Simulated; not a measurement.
# Geometry relaxation of CoSi (part 2 of 2)

CoSi (8 atoms in the cell); DFT LDA, scalar-relativistic, plane waves, PAW, no spin polarisation; cutoff 420 eV, 8×8×8 k-mesh, Gaussian smearing of 0.1 eV. The structure derives from an entry of the Crystallography Open Database.

Geometry of the input (Å; fractional positions):
```
4.4308  0.0000  0.0000
0.0000  4.4308  0.0000
0.0000  0.0000  4.4308
Co 0.1450  0.1450  0.1450
Co 0.3550  0.8550  0.6450
Co 0.6450  0.3550  0.8550
Co 0.8550  0.6450  0.3550
Si 0.8432  0.8432  0.8432
Si 0.6568  0.1568  0.3432
Si 0.3432  0.6568  0.1568
Si 0.1568  0.3432  0.6568
```

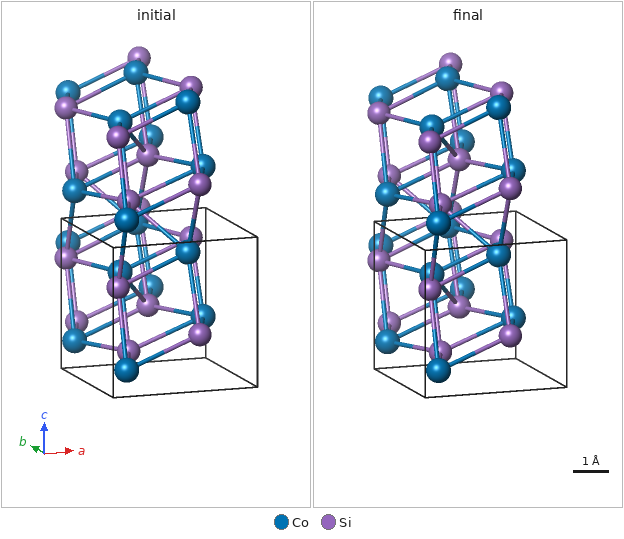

*Before (left) and after (right) the relaxation, at one scale (ball-and-stick view of the cell of the calculation, repeated 1 × 2 × 2, seen slightly off an axis).*

Over 4 geometry steps the energy falls by 24.0 meV per atom. The largest force component goes from 0.048 to under 0.0001 eV/Å. Pressure: −12.57 GPa at the start and 0.00 GPa at the end. 1 further SCF at an unchanged geometry re-selected the plane-wave basis for the new cell. The largest moves relative to the cell, 0.005 Å, are those of Co1, Co2, Co3 and Co4. Largest moves by element: Co 0.005 Å, Si 0.001 Å. Cell: a = b = c 4.431 → 4.350 Å (−1.8 %). Volume −5.4 %. Among the contacts that change: Co1–Si6 2.432 → 2.385 Å, Co1–Si5 2.317 → 2.280 Å. The space group stays P2_13 (No. 198). The energy change given includes the shifts at the re-selections in mid-walk, which come without any move. A last SCF at the same geometry on a re-selected plane-wave basis shifts the energy by next to nothing (0.0 meV per atom). (Atoms are counted from 1 in the order of the input.)

```
basis re-selected at this cell: Δ(F+E_penalty+E_count) = -2.910e-11 eV, ΔP = -0.001 GPa vs the last step (what re-selecting the basis moved, of the pressure what is left beyond the Pulay correction that the steps carried, after the strain that the cell walked since its last selection, with what the two solves' SCF thresholds leave and, on support functions, any second-order correction that the steps lacked; it is no measure of the basis error at this ecutwfc). This SCF's stress stands 8.70e-4 GPa from its target on what of the cell is left free (relax.cell.stress_tol is 5.00e-2 GPa) and its largest allowed force component is 9.03e-5 eV/Å (relax.f_tol is 5.00e-3 eV/Å): within both
SCF converged after 6 iterations
Free energy (F): -22691.824797 eV
Harris-Foulkes:  -22691.824797 eV  (|F-HF|=1.09e-11)
Internal energy: -22691.818722 eV  (E = F + TS)
E sigma→0 (E₀):  -22691.821759 eV
Entropy (-TS):   -0.006075 eV (-0.759 meV/atom)
Fermi energy:    17.486221 eV
--- Per-component energies (eV) ---
  E_band       = -876.975497
  E_kinetic    = 2025.727341
  E_local      = -13959.871629  (includes V_loc(G=0)·N_el)
  E_nonlocal   = 1950.342172
  E_hartree    = 6063.042939
  E_xc         = -868.294905
  E_vxc        = -1031.495297  (∫ρ·V_xc dr)
  E_paw        = -7764.721707  (= ΣΔE_a)
  E_vpaw       = -1987.764538  (= ΣTr[D̂ρ^β])
  E_aug_tail   = 0.000203  (compensation charges beyond the density's cutoff)
  E_ewald      = -10140.053461
  E_core_change = 2.010325  (= ΣΔE_core)
  E_smearing   = -0.006075  (= −TS)
  E_closure    = 0.000000  (closes the sum)
  Σ components = -22691.824797   (vs F -22691.824797, Δ=0.00e0)
--- Forces (eV/Å), atoms counted from 1 ---
  atom   1  Co    -0.00001707    -0.00001707    -0.00001707
  atom   2  Co     0.00001707     0.00001707    -0.00001707
  atom   3  Co    -0.00001707     0.00001707     0.00001707
  atom   4  Co     0.00001707    -0.00001707     0.00001707
  atom   5  Si    -0.00009033    -0.00009033    -0.00009033
  atom   6  Si     0.00009033     0.00009033    -0.00009033
  atom   7  Si    -0.00009033     0.00009033     0.00009033
  atom   8  Si     0.00009033    -0.00009033     0.00009033
  max |Σ_I F_I| component: 1.34e-16 eV/Å
--- Stress (GPa, compression-positive) ---
       -0.000870      -0.000000       0.000000
       -0.000000      -0.000870      -0.000000
        0.000000      -0.000000      -0.000870
  P = ⅓ Tr σ = -0.0009 GPa (-0.009 kbar)
--- Band table (eV; the first three rows and the last of 45) ---
  k-point 0: bands = ["-76.6383", "-76.6227", "-76.6227", "-76.6227", "-40.4449", "-40.4449", "-40.4449", "-40.3918", "-40.3705", "-40.3705", "-40.3705", "-40.3239", "-40.3239", "-40.3040", "-40.3040", "-40.3040", "3.3729", "9.0531", "9.0531", "9.0531", "11.7364", "11.7364", "11.7364", "13.4630", "13.4630", "13.4630", "14.1216", "14.1802", "14.1802", "14.4974", "14.4974", "14.4974", "15.0077", "15.0077", "15.0077", "16.4850", "16.4850", "16.4850", "16.6251", "16.6251", "17.4726", "17.4726", "17.4726", "20.2296", "20.2296", "20.2296", "20.5701", "20.5701", "21.2824", "21.2824", "21.2824"]
  k-point 1: bands = ["-76.6379", "-76.6245", "-76.6226", "-76.6215", "-40.4497", "-40.4456", "-40.4382", "-40.3933", "-40.3781", "-40.3723", "-40.3609", "-40.3234", "-40.3220", "-40.3058", "-40.3054", "-40.3031", "3.4946", "8.2480", "9.1270", "9.6286", "11.2899", "11.8084", "12.3232", "12.8693", "13.2055", "14.0156", "14.0344", "14.2003", "14.3671", "14.4537", "14.5041", "14.5069", "14.9125", "14.9928", "15.2273", "16.3453", "16.3627", "16.5938", "16.6306", "16.6656", "17.2699", "17.4208", "17.7960", "19.7168", "19.8296", "20.1081", "20.2373", "20.8723", "21.4695", "21.4769", "21.7350"]
  k-point 2: bands = ["-76.6365", "-76.6268", "-76.6222", "-76.6209", "-40.4525", "-40.4475", "-40.4302", "-40.3977", "-40.3830", "-40.3765", "-40.3502", "-40.3224", "-40.3175", "-40.3093", "-40.3082", "-40.3033", "3.8559", "7.2403", "9.3425", "10.0925", "11.0688", "11.9622", "12.2804", "12.7742", "12.9736", "13.6994", "14.2576", "14.2631", "14.4313", "14.5168", "14.5873", "14.6597", "14.9215", "15.0133", "15.3760", "16.0469", "16.3012", "16.5090", "16.6523", "16.7570", "17.1371", "17.2744", "18.2683", "19.3106", "19.3556", "19.5815", "20.1052", "21.2145", "21.6707", "21.7622", "22.3819"]
  k-point 44: bands = ["-76.6266", "-76.6266", "-76.6266", "-76.6266", "-40.4374", "-40.4374", "-40.4374", "-40.4374", "-40.3594", "-40.3594", "-40.3594", "-40.3594", "-40.3033", "-40.3033", "-40.3033", "-40.3033", "7.7928", "7.7928", "7.7928", "7.7928", "10.2553", "10.2553", "10.2553", "10.2553", "14.1785", "14.1785", "14.1785", "14.1785", "14.4266", "14.4266", "14.4266", "14.4266", "16.0224", "16.0224", "16.0224", "16.0224", "16.1400", "16.1400", "16.1400", "16.1400", "17.2292", "17.2292", "17.2292", "17.2292", "23.2024", "23.2024", "23.2024", "23.2024", "23.5246", "23.5246", "23.5246"]
--- Relaxed structure (5 steps of the walk, 5 accepted, 2 SCFs on fresh bases) ---
  F+E_penalty+E_count = -22691.82479659 eV   max|allowed force component| = 9.033e-5 eV/Å   (the final SCF, on the basis selected at the relaxed cell)
  cell:  # Å, volume = 82.3316 Å³
    - [4.3503299164016935, 2.4395112628904986e-33, -4.108650548026103e-33]
    - [2.3753135980775907e-33, 4.3503299164016935, 1.1555579666323415e-33]
    - [-3.0814879110195774e-33, 1.1555579666323415e-33, 4.3503299164016935]
  atoms:
    - { symbol: Co, position: [0.14569049142965537, 0.14569049142965537, 0.14569049142965537] }
    - { symbol: Co, position: [0.35430950857034466, 0.8543095085703447, 0.6456904914296553] }
    - { symbol: Co, position: [0.6456904914296553, 0.35430950857034466, 0.8543095085703447] }
    - { symbol: Co, position: [0.8543095085703447, 0.6456904914296553, 0.35430950857034466] }
    - { symbol: Si, position: [0.8430764598550832, 0.8430764598550832, 0.8430764598550832] }
    - { symbol: Si, position: [0.6569235401449168, 0.1569235401449168, 0.34307645985508306] }
    - { symbol: Si, position: [0.34307645985508306, 0.6569235401449168, 0.1569235401449168] }
    - { symbol: Si, position: [0.1569235401449168, 0.34307645985508306, 0.6569235401449168] }
```

### Trajectory as extended XYZ (Å, eV, eV/Å), 7 frames, from step=1 to step=7
```
8
Lattice="4.4308 0.0000 0.0000 0.0000 4.4308 0.0000 0.0000 0.0000 4.4308" Properties=species:S:1:pos:R:3:forces:R:3 step=1 energy=-22691.63314 pressure_GPa=-12.57
Co    0.6426    0.6426    0.6426   -0.0453  -0.0453  -0.0453
Co    1.5729    3.7883    2.8580    0.0453   0.0453  -0.0453
Co    2.8580    1.5729    3.7883   -0.0453   0.0453   0.0453
Co    3.7883    2.8580    1.5729    0.0453  -0.0453   0.0453
Si    3.7359    3.7359    3.7359   -0.0483  -0.0483  -0.0483
Si    2.9104    0.6949    1.5205    0.0483   0.0483  -0.0483
Si    1.5205    2.9104    0.6949   -0.0483   0.0483   0.0483
Si    0.6949    1.5205    2.9104    0.0483  -0.0483   0.0483
8
Lattice="4.3850 0.0000 0.0000 0.0000 4.3850 0.0000 0.0000 0.0000 4.3850" Properties=species:S:1:pos:R:3:forces:R:3 step=2 energy=-22691.79024 pressure_GPa=-5.76
Co    0.6367    0.6367    0.6367   -0.0122  -0.0122  -0.0122
Co    1.5558    3.7483    2.8292    0.0122   0.0122  -0.0122
Co    2.8292    1.5558    3.7483   -0.0122   0.0122   0.0122
Co    3.7483    2.8292    1.5558    0.0122  -0.0122   0.0122
Si    3.6972    3.6972    3.6972   -0.0254  -0.0254  -0.0254
Si    2.8802    0.6877    1.5047    0.0254   0.0254  -0.0254
Si    1.5047    2.8802    0.6877   -0.0254   0.0254   0.0254
Si    0.6877    1.5047    2.8802    0.0254  -0.0254   0.0254
8
Lattice="4.3475 0.0000 0.0000 0.0000 4.3475 0.0000 0.0000 0.0000 4.3475" Properties=species:S:1:pos:R:3:forces:R:3 step=3 energy=-22691.82793 pressure_GPa=0.62
Co    0.6327    0.6327    0.6327    0.0086   0.0086   0.0086
Co    1.5411    3.7148    2.8064   -0.0086  -0.0086   0.0086
Co    2.8064    1.5411    3.7148    0.0086  -0.0086  -0.0086
Co    3.7148    2.8064    1.5411   -0.0086   0.0086  -0.0086
Si    3.6653    3.6653    3.6653    0.0008   0.0008   0.0008
Si    2.8560    0.6822    1.4915   -0.0008  -0.0008   0.0008
Si    1.4915    2.8560    0.6822    0.0008  -0.0008  -0.0008
Si    0.6822    1.4915    2.8560   -0.0008   0.0008  -0.0008
8
Lattice="4.3510 0.0000 0.0000 0.0000 4.3510 0.0000 0.0000 0.0000 4.3510" Properties=species:S:1:pos:R:3:forces:R:3 step=4 energy=-22691.82810 pressure_GPa=-0.02
Co    0.6334    0.6334    0.6334    0.0035   0.0035   0.0035
Co    1.5421    3.7176    2.8089   -0.0035  -0.0035   0.0035
Co    2.8089    1.5421    3.7176    0.0035  -0.0035  -0.0035
Co    3.7176    2.8089    1.5421   -0.0035   0.0035  -0.0035
Si    3.6682    3.6682    3.6682    0.0001   0.0001   0.0001
Si    2.8583    0.6828    1.4927   -0.0001  -0.0001   0.0001
Si    1.4927    2.8583    0.6828    0.0001  -0.0001  -0.0001
Si    0.6828    1.4927    2.8583   -0.0001   0.0001  -0.0001
8
Lattice="4.3510 0.0000 0.0000 0.0000 4.3510 0.0000 0.0000 0.0000 4.3510" Properties=species:S:1:pos:R:3:forces:R:3 step=5 energy=-22691.82473 pressure_GPa=-0.11
Co    0.6334    0.6334    0.6334    0.0037   0.0037   0.0037
Co    1.5421    3.7176    2.8089   -0.0037  -0.0037   0.0037
Co    2.8089    1.5421    3.7176    0.0037  -0.0037  -0.0037
Co    3.7176    2.8089    1.5421   -0.0037   0.0037  -0.0037
Si    3.6682    3.6682    3.6682    0.0001   0.0001   0.0001
Si    2.8583    0.6828    1.4927   -0.0001  -0.0001   0.0001
Si    1.4927    2.8583    0.6828    0.0001  -0.0001  -0.0001
Si    0.6828    1.4927    2.8583   -0.0001   0.0001  -0.0001
8
Lattice="4.3503 0.0000 0.0000 0.0000 4.3503 0.0000 0.0000 0.0000 4.3503" Properties=species:S:1:pos:R:3:forces:R:3 step=6 energy=-22691.82480 pressure_GPa=0.00
Co    0.6338    0.6338    0.6338    0.0000   0.0000   0.0000
Co    1.5414    3.7165    2.8090    0.0000   0.0000   0.0000
Co    2.8090    1.5414    3.7165    0.0000   0.0000   0.0000
Co    3.7165    2.8090    1.5414    0.0000   0.0000   0.0000
Si    3.6677    3.6677    3.6677   -0.0001  -0.0001  -0.0001
Si    2.8578    0.6827    1.4925    0.0001   0.0001  -0.0001
Si    1.4925    2.8578    0.6827   -0.0001   0.0001   0.0001
Si    0.6827    1.4925    2.8578    0.0001  -0.0001   0.0001
8
Lattice="4.3503 0.0000 0.0000 0.0000 4.3503 0.0000 0.0000 0.0000 4.3503" Properties=species:S:1:pos:R:3:forces:R:3 step=7 energy=-22691.82480 pressure_GPa=-0.00
Co    0.6338    0.6338    0.6338    0.0000   0.0000   0.0000
Co    1.5414    3.7165    2.8090    0.0000   0.0000   0.0000
Co    2.8090    1.5414    3.7165    0.0000   0.0000   0.0000
Co    3.7165    2.8090    1.5414    0.0000   0.0000   0.0000
Si    3.6677    3.6677    3.6677   -0.0001  -0.0001  -0.0001
Si    2.8578    0.6827    1.4925    0.0001   0.0001  -0.0001
Si    1.4925    2.8578    0.6827   -0.0001   0.0001   0.0001
Si    0.6827    1.4925    2.8578    0.0001  -0.0001   0.0001
```

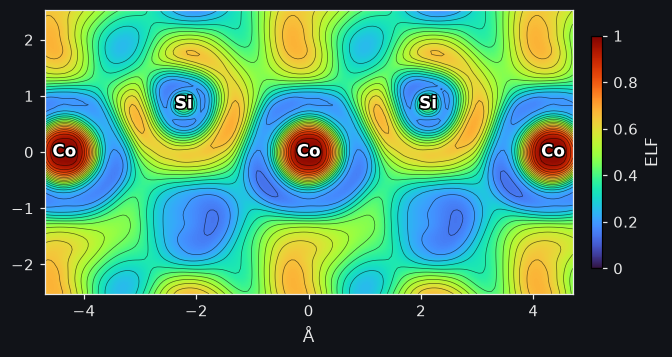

*Electron localisation function on the (010) plane of the conventional cell.*

The plane passes through Co and Si nuclei. Co–Si (2.29 Å): the ELF is about 0.45 at the midpoint. Co–Si (2.38 Å): the ELF is about 0.50 at the midpoint. The strong features right at Co lie inside the PAW spheres (semicore, d or f shells) and say nothing about bonding. In a PAW calculation such maps are meaningful between the atoms, not at the nuclei.

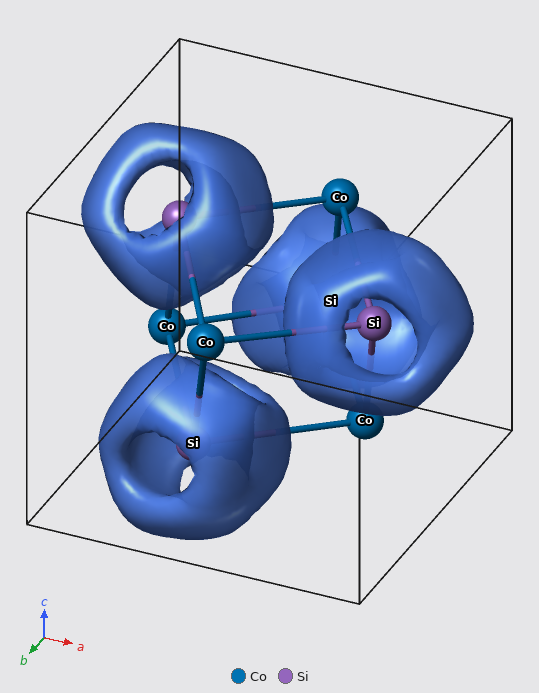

*Isosurface of the electron localisation function at 0.55 (blue), seen at an oblique angle. Only the valence region is drawn (cores and ρ < 0.01 e/Å³ removed). Sticks mark near contacts. The outline is the cell set on symmetry axes.*

Values along some short contacts: Co–Si (2.28 Å): the ELF is about 0.40 at the midpoint. Co–Si (2.38 Å): the ELF is about 0.50 at the midpoint.

### Key numbers

```tsv
quantity	value
outcome	converged
space group (tolerance 0.01 Å)	P2₁3 (198)
electrons treated	84
free energy	−22691.8248 eV
Fermi energy	17.486 eV
gap on the k-point mesh	none (metallic)
pressure	0.00 GPa
final volume	82.33 Å³
largest force (length of the vector) at the end	under 0.001 eV/Å
final cell	a = 4.350 Å, b = 4.350 Å, c = 4.350 Å, α = 90.00°, β = 90.00°, γ = 90.00°
wall time	3.3 min (CPU time 6 min)
peak memory	0.47 GiB
```

### Remarks

The run has no spin polarisation, so a magnetic state may lie lower.

Hardware: 2 threads of AMD EPYC (Zen 3). The host was shared, and the program was a development build.
